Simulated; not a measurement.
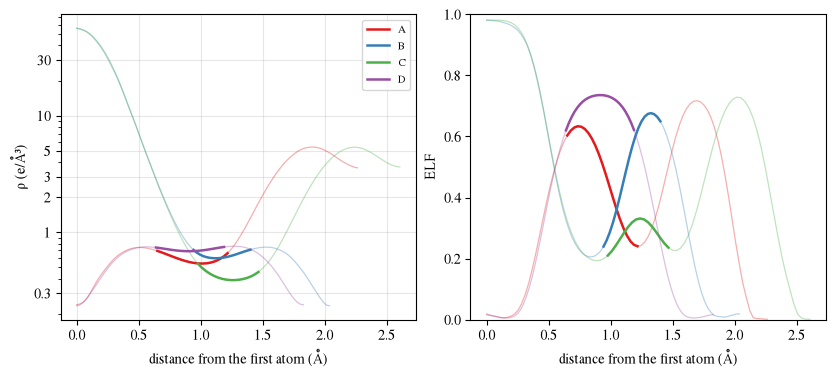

Figure 1: CoB2W2. Valence electron density and ELF along straight lines between neighbouring atoms. Thin, pale parts lie inside the atomic spheres.

Space group P1; changed on purpose from its base cell (atoms moved at random by about 0.05 A); not relaxed (largest force 1.2 eV/Å); computed pressure about 4 GPa in this cell; the program warned that a starting moment wasn't kept; spin-polarised, but the moments vanished.

Computed with Kohn-Sham DFT of a periodic cell, PBE, built-in PAW.

In a PAW calculation such maps are meaningful between the atoms, not at the nuclei.

The calculation's input:

```
crystal:
  lattice:
    - [-1.5885, 2.282, 3.5375]
    - [1.5885, -2.282, 3.5375]
    - [1.5885, 2.282, -3.5375]
  atoms:
    - { symbol: W, position: [0.686503, 0.180146, 0.470214] }
    - { symbol: W, position: [0.291624, 0.79835, 0.496519] }
    - { symbol: Co, position: [-0.002584, -0.009411, -0.013384], spin: 2.0 }
    - { symbol: B, position: [0.700148, 0.507409, 0.209864] }
    - { symbol: B, position: [0.297086, 0.495528, 0.799854] }
hamiltonian:
  xc: pbe
  pseudopotentials: { kind: paw }
magnetization:
  spin_polarized: true
kpoints:
  mp_grid: { grid: [10, 10, 10] }
scf:
  occupations: { method: fermi_dirac, width: 0.05 }
output:
  forces: true
  stress: true
  eigenvalues: true
  write_density: true
  write_potential: true
  elf: true
  volumetric_format: npy
```

Launched as:

```sh
dft run input.yaml --threads 2 --pin off --max-ram 5120MiB --backend cpu --events-out ev --progress --plain --runs-dir out
```

Below, planes, directions and counts refer to the conventional cell (a = 3.18 Å, b = 4.50 Å, c = 4.50 Å, α = 60.95°, β = 69.33°, γ = 69.33°).

Which curve belongs to which contact (B–B, B–W, Co–B and Co–W)? The first atom named is at distance zero.

Curve A: B–W (2.26 Å): the density is about 0.57 e/Å³ at the midpoint; the ELF peaks at about 0.65 in the valence shell of B, 0.7 Å from its nucleus, and is about 0.30 at the midpoint. Curve B: Co–B (2.04 Å): ρ at the midpoint is about 0.63 e/Å³; the ELF peaks at about 0.70 in the valence shell of B, 0.7 Å from its nucleus, and is about 0.30 at the midpoint. Curve C: Co–W (2.61 Å): ρ at the midpoint is about 0.39 e/Å³; the ELF is about 0.30 at the midpoint. Curve D: B–B (1.83 Å): the density is about 0.69 e/Å³ at the midpoint; the ELF peaks at about 0.75 between the atoms.

Cost: the PBE single point behind this (5 atoms in its input) took 3.1 min of wall time on 2 threads of Arm Neoverse V1, with a peak memory of 1.5 GiB. The host was shared with other jobs. The program was a development build.
